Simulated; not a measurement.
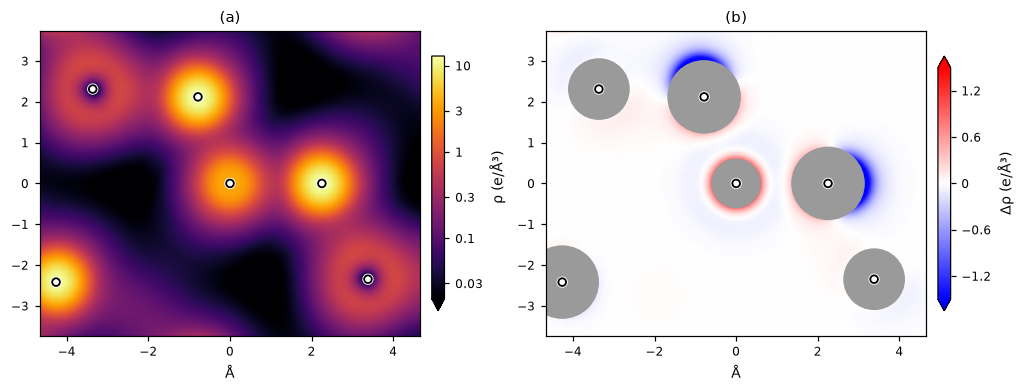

A point defect in InP, in a 48-site supercell (relaxed): (a) valence pseudo-density and (b) its difference from the perfect crystal, on a plane through the defect site (centre) and two of its neighbours; periodic copies of the defect may show near the edges. Circles mark nuclei; grey discs cover the cores in (b).

Host space group P6_3mc; k mesh 1×1×1 (Γ alone, too coarse to place levels well against the band edges), Gaussian smearing of 0.05 eV; spin-polarised. The host cell comes from a database of computed structures, not from a measurement. The defect started at one place with small seeded moments; other sites and spin states weren't tried.

Level of theory: DFT PBE, scalar-relativistic, plane waves, PAW.

> Which defect is it: interstitial H, N on a phosphorus site or interstitial Li?

N on a phosphorus site: the site holds an atom whose density differs from that of its host twins. Counted by group, the number of valence electrons is unchanged (the map also holds the semicore shells that the PAW files keep).

Time and hardware: 3 timed runs behind this (inputs of 48 atoms) took 5.7 to 74 s of wall time each, on 8 threads of Arm Neoverse V2. Launch command: `dft run input.yaml --threads 8 --pin off --max-ram 16384MiB --backend cpu --events-out ev --progress --plain --runs-dir out`. The machines were shared with other jobs. The program was a development build.
